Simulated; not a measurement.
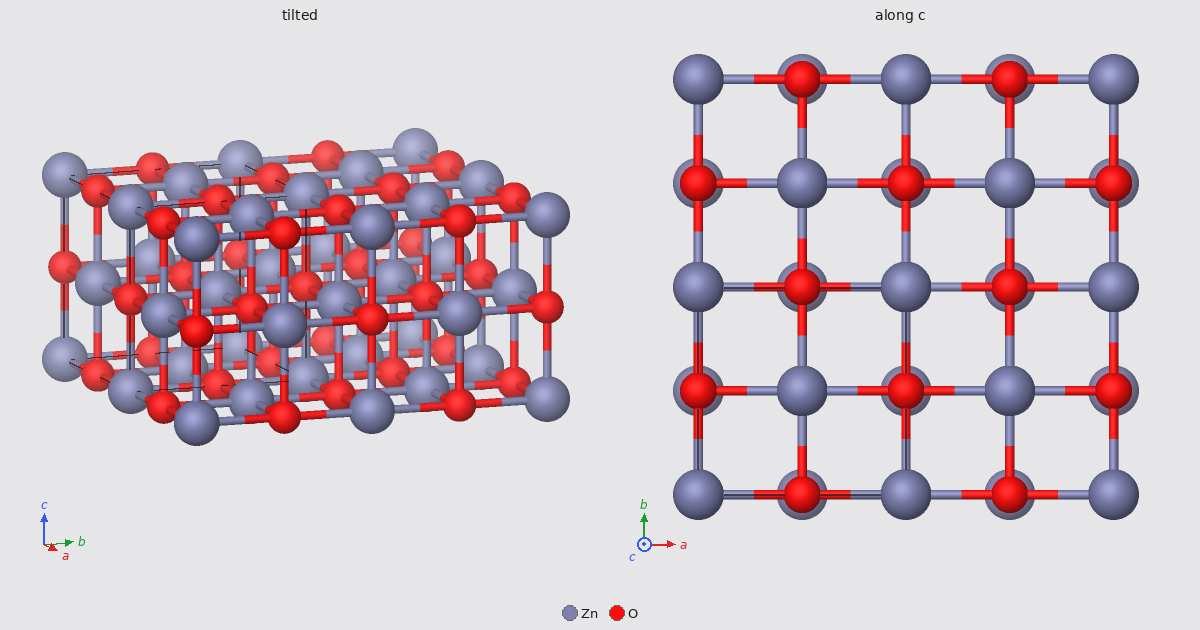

We look at a ball-and-stick model of the crystal slightly off an axis and along the c axis. One conventional unit cell is drawn solid; the view covers 2×2×1 cells.

ZnO, space group Fm-3m (No. 225), a = 4.39 Å, b = 4.39 Å, c = 4.39 Å, α = 90.00°, β = 90.00°, γ = 90.00°.

Calculation details: unnamed code, DFT LDA, scalar-relativistic, plane waves, PAW; E_cut = 420 eV, k-points about 0.18 Å⁻¹ apart, Gaussian smearing of 0.05 eV, no spin polarisation.

**What does the calculation say: metal or gapped?**

A semiconductor at this level, with a gap of 0.54 eV on the k-mesh (the true edges may lie between mesh points, so the gap can be somewhat smaller).

**Would the cell expand or shrink if it could?**

The computed pressure is -19.0 GPa (stretched: it would shrink).

Starting structure: a structure listed in the Materials Project. The cell was then strained or its atoms displaced on purpose. It was run through an electronic-structure code as a DFT input.

At this level of theory the cell isn't at rest (stretched, at -19 GPa), so its distances can differ from those at equilibrium, the more so the softer the solid.

Run time: the LDA single point behind this (2 atoms in its input) took 4 s of wall time on one thread (processor not recorded). Launch command: `dft run input.yaml --threads 1 --pin off --max-ram 1331MiB --backend cpu --events-out ev --progress --plain --runs-dir out`. The program was a development build.
